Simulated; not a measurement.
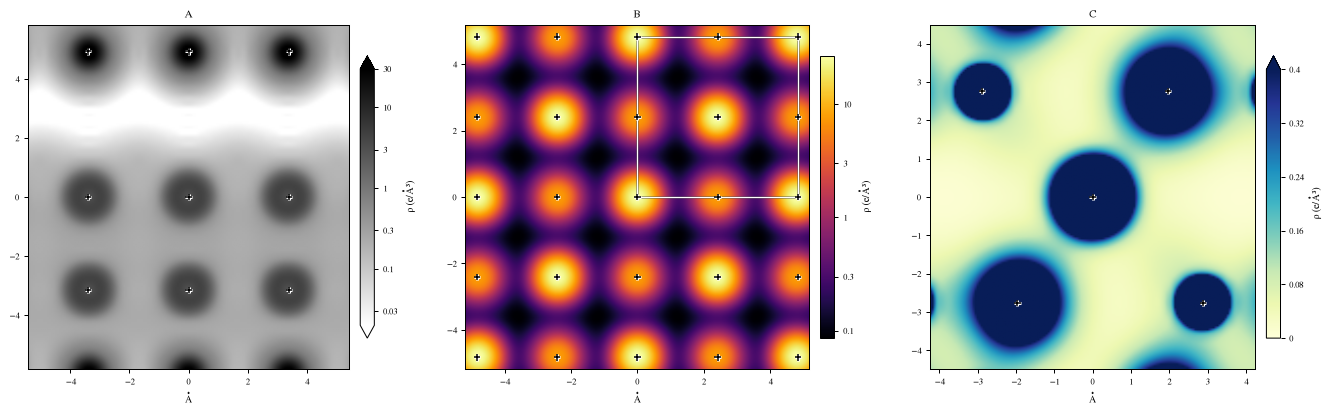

The valence charge density (pseudo) of 3 systems, each on a plane through atoms (crosses mark nuclei in the plane).

Theory: DFT PBE, scalar-relativistic, plane waves, PAW.

System 1: Ta$_{2}$Se, the (100) plane of the conventional cell. Space group P4/nmm; started from the Ta2Se prototype; changed on purpose from its base cell (volume × 1.040); the program warned that a starting moment wasn't kept; spin-polarised, but the moments vanished.

System 2: CdO, the (010) plane of the conventional cell. Space group Fm-3m; started from the CdO prototype; changed on purpose from its base cell (volume × 1.040); computed pressure about −4 GPa in this cell.

System 3: EuMg$_{2}$Sb$_{2}$, the (110) plane of the conventional cell. Space group P-3m1; started from the EuMg2Sb2 prototype; changed on purpose from its base cell (volume × 1.040); no Hubbard U on the f states and no spin–orbit coupling; spin-polarised.

**Which map belongs to which system?**

Panel A is system 1, Ta$_{2}$Se: the plane holds Ta and Se. Panel B is system 2, CdO: the plane holds Cd and O. Cd–O (2.42 Å): ρ is about 0.31 e/Å³ halfway. Panel C is system 3, EuMg$_{2}$Sb$_{2}$: the plane holds Eu, Mg and Sb. Eu–Sb (3.39 Å): the density is about 0.14 e/Å³ at the midpoint.

Wall times: PBE single point (2 atoms), 0.76 s; PBE fixed-volume relaxation (2 runs, 5 to 6 atoms), 43 to 62 s each. They ran on 4 threads of Arm Neoverse V2. Launch command: `dft run input.yaml --threads 4 --pin off --max-ram 7168MiB --backend cpu --events-out ev --progress --plain --runs-dir out`. The times give a sense of scale, and aren't a controlled comparison. The hosts were shared, and the program was a development build.
